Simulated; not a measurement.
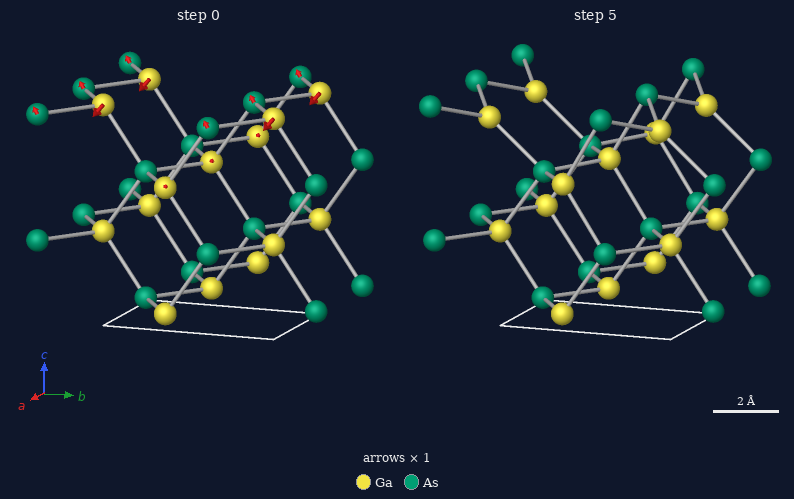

The structure of a slab of composition GaAs (cut from the F-43m phase) before (left) and after (right) a constrained relaxation, at one scale. The red arrows give the displacements, at their true length.

A ball-and-stick model of the cell of the calculation, outlined in the plane, without the vacuum, seen slightly off an axis.

Case: clean slab, lower half held. The slab is the (1 1 0) face of GaAs. 4 atoms are held fixed.

Theory: DFT PBEsol, scalar-relativistic, plane waves, PAW.

The input:
```yaml
crystal:
  lattice:
    - [4.0010046536, 0.0, 0.0]
    - [0.0, 5.6582750442, 0.0]
    - [0.0, 0.0, 23.0015069804]
  atoms:
    - { symbol: Ga, position: [0.5, 0.5, 0.3695410047] }
    - { symbol: As, position: [0.0, 0.25, 0.3695410047] }
    - { symbol: Ga, position: [0.0, 0.0, 0.4565136682] }
    - { symbol: As, position: [0.5, 0.75, 0.4565136682] }
    - { symbol: Ga, position: [0.5, 0.5, 0.5434863318] }
    - { symbol: As, position: [0.0, 0.25, 0.5434863318] }
    - { symbol: Ga, position: [0.0, 0.0, 0.6304589953] }
    - { symbol: As, position: [0.5, 0.75, 0.6304589953] }
basis:
  ecutwfc: 420
kpoints:
  mp_grid: { grid: [7, 5, 1] }
hamiltonian:
  xc: pbesol
scf:
  occupations: { method: gaussian, width: 0.05 }
output:
  forces: true
  eigenvalues: true
  write_density: true
  write_potential: true
  elf: true
  volumetric_format: npy
relax:
  adjacent_minimum: "off"
  f_tol: 0.03
  max_steps: 70
  constraints: [{ sites: [0, 1, 2, 3] }]
efield:
  axis: 3
  dipole_correction: true
  ramp_width: 0.04
```

Launched with:
```bash
dft run input.yaml --threads 2 --pin off --max-ram 5120MiB --backend cpu --events-out ev --progress --plain --runs-dir out
```

Q: Summarise the run.

A: Over 4 accepted moves (5 points after the start) the energy falls by 0.557 eV per cell of the calculation. Largest force component left free by the constraints: 1.2 eV/Å at the start, 0.019 eV/Å at the end. 1 step only repeated the SCF at the same geometry. The atom that moves furthest is Ga7 (0.54 Å at 40° to the normal (−c side)). Largest moves by element: Ga 0.54 Å, As 0.27 Å. The lattice vectors keep their values. Near-neighbour distances that change, for instance: As4–Ga5 2.450 → 2.528 Å, As6–Ga7 2.450 → 2.404 Å, Ga7–As8 2.450 → 2.423 Å, Ga3–As6 2.450 → 2.477 Å. Bond angles that change, for instance: Ga5–As8–Ga7 109.5° → 91.2°, Ga3–As6–Ga7 109.5° → 95.1°, As6–Ga7–As8 109.5° → 123.4°. Cost: 69 s on 2 threads of Intel(R) Xeon(R) 6975P-C (Granite Rapids), with other jobs on the host, peak memory 1 GiB.
